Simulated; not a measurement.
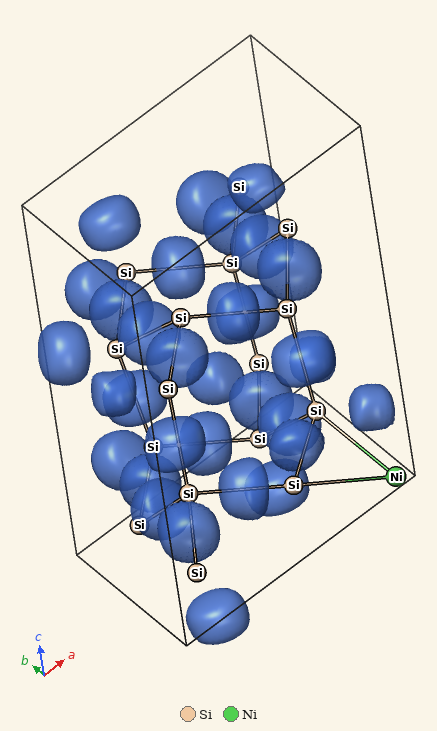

*Si$_{16}$Ni (cell with a defect). Isosurface of the electron localisation function at 0.8 (blue), seen slightly off an axis. Only the valence region is drawn (cores and ρ < 0.01 e/Å³ removed). Sticks mark near contacts.*

The program warned that a starting moment wasn't kept; spin-polarised, but the moments vanished.

Level of theory: DFT PBEsol, scalar-relativistic, plane waves, PAW.

Input file:

```
crystal:
  lattice:
    - [0.0, 5.4338342766, -5.4338342766]
    - [5.4338342766, 5.4338342766, 0.0]
    - [5.4338342766, 0.0, -5.4338342766]
  atoms:
    - { symbol: Si, position: [0.125, 0.125, 0.125] }
    - { symbol: Si, position: [0.125, 0.625, 0.125] }
    - { symbol: Si, position: [0.625, 0.125, 0.125] }
    - { symbol: Si, position: [0.625, 0.625, 0.125] }
    - { symbol: Si, position: [0.125, 0.125, 0.625] }
    - { symbol: Si, position: [0.125, 0.625, 0.625] }
    - { symbol: Si, position: [0.625, 0.125, 0.625] }
    - { symbol: Si, position: [0.625, 0.625, 0.625] }
    - { symbol: Si, position: [0.25, 0.75, 0.25] }
    - { symbol: Si, position: [0.25, 0.25, 0.25] }
    - { symbol: Si, position: [0.75, 0.75, 0.25] }
    - { symbol: Si, position: [0.75, 0.25, 0.25] }
    - { symbol: Si, position: [0.25, 0.75, 0.75] }
    - { symbol: Si, position: [0.25, 0.25, 0.75] }
    - { symbol: Si, position: [0.75, 0.75, 0.75] }
    - { symbol: Si, position: [0.75, 0.25, 0.75] }
    - { symbol: Ni, position: [-0.0161159368, 0.0092561417, 0.0156327396], spin: 2.0 }
basis:
  ecutwfc: 420
  xc_grid: 2
kpoints:
  mp_grid: { grid: [3, 3, 3], shift: [0.0, 0.0, 0.0] }
hamiltonian:
  xc: pbesol
scf:
  occupations: { method: gaussian, width: 0.02 }
output:
  forces: true
  stress: false
  eigenvalues: true
  populations: true
  write_density: true
  write_potential: true
  elf: true
  volumetric_format: npy
magnetization:
  spin_polarized: true
relax:
  adjacent_minimum: "off"
  f_tol: 0.02
  max_steps: 60
```

Launched as:

```sh
dft run input.yaml --threads 4 --pin off --max-ram 10240MiB --backend cpu --events-out ev --progress --plain --runs-dir out
```

The fields are those of the relaxed geometry.

Question: Where are the electrons localised?

Answer: At this value the surface marks out 32 regions between bonded Si–Si atoms (shared pairs), counted in one cell of 17 atoms. Any copies at cell faces, edges or corners count once. Along the contacts the grid gives the following. Si–Ni (2.26 Å): the ELF peaks at about 0.55 in the valence shell of Si, 0.9 Å from its nucleus, and is about 0.40 at the midpoint. Si–Si (2.33 Å): the ELF peaks at about 0.95 between the atoms.

Cost: the PBEsol relaxation behind this (17 atoms in its input) took 3.2 min of wall time on 4 threads of Arm Neoverse V1, with a peak memory of 1 GiB. The host was shared, so the time is rough. The program was a development build.
